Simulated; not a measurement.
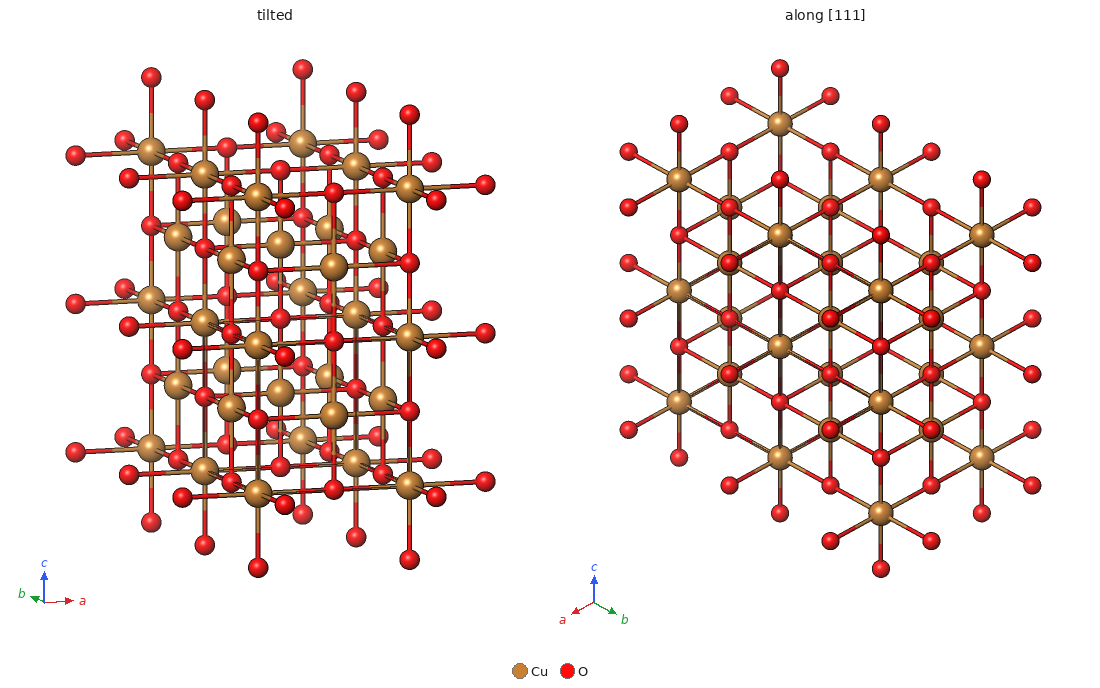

An orthographic ball-and-stick view of the structure, slightly off an axis and along [111]. One conventional unit cell is drawn solid; the view covers 1×2×2 cells. A few atoms beyond the faces are included. Cell: a = 4.161 Å, b = 4.161 Å, c = 3.888 Å, α = 90.00°, β = 90.00°, γ = 90.00°.

- Formula: CuO.
- The atoms follow space group P4/mmm (No. 123); the Bravais lattice is primitive tetragonal.
- It has 6 atoms to the cell (3 Cu, 3 O).
- Cu takes two kinds of site: 1a with six O in a distorted octahedral arrangement at about 1.9 to 2.1 Å; 2e with four O in a distorted square planar arrangement at about 1.9 to 2.1 Å. O takes two kinds of site: 2f with four Cu in a distorted square planar arrangement at about 1.9 to 2.1 Å; 1b with six Cu in a distorted octahedral arrangement at about 1.9 to 2.1 Å. Some metal-metal contacts may not be counted.
- The bonds build a three-dimensional framework.

Origin of the cell: a structure listed in the Materials Project. Earlier steps of the study, as a rule a relaxation of our own, may have changed the cell and positions, so they can lie some per cent off the listed ones. It went into a calculation with the program.

Run time: a run of the r2SCAN+U single point behind this (6 atoms in its input) took 54 s on 2 threads of Intel Xeon Platinum 8175M (Skylake/Cascade Lake), with a peak memory of 0.67 GiB. Command: `dft run input.yaml --threads 2 --pin off --max-ram 5120MiB --backend cpu --events-out ev --progress --plain --runs-dir out`. The host was shared with other jobs. The program was a development build.
